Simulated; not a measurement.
The compound is CoF2 (space group P4_2/mnm, No. 136), taken as coordinates from a relaxation at a target pressure of -3 GPa with DFT PBE+U, scalar-relativistic, plane waves, PAW.

```xyz
6
Lattice="4.8451 0.0000 0.0000 0.0000 4.8451 0.0000 0.0000 0.0000 3.2507" Properties=species:S:1:pos:R:3 pbc="T T T"
Co    0.0000    0.0000    0.0000
Co    2.4225    2.4225    1.6254
F     1.4806    1.4806    0.0000
F     3.3645    3.3645    0.0000
F     0.9419    3.9031    1.6254
F     3.9031    0.9419    1.6254
```

Bonds are taken as Co–F below 2.4 Å; no other contact counts. The graph is simplified in the usual way: terminal and isolated atoms are pruned, two-connected atoms become edges.

Derive the underlying net.

The result is a binodal (3,6)-connected, three-periodic net: F is a 3-connected node; Co is a 6-connected node, in the ratio 2:1. It is the rtl net, known from rutile. It is a single net, without interpenetration.

```
node  links  point symbol  coordination sequence
   F      3          4·6²          3 14 19 62 51
  Co      6     4²·6¹⁰·8³         6 10 38 34 102
```

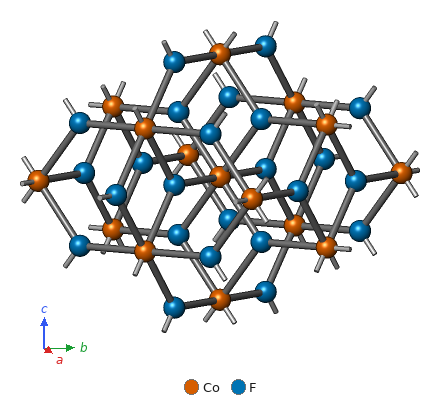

Nodes are coloured by topological kind. Short stubs are edges that leave the cut-out.

The run behind this (6 atoms in its input) took 99 s (wall time) on one thread of Intel Xeon 6975P-C (Granite Rapids), with a peak memory of 0.7 GiB. Launch command: `dft run input.yaml --threads 1 --pin off --max-ram 2560MiB --backend cpu --events-out ev --progress --plain --runs-dir out`. The host was shared, so the time is rough. The program was a development build.
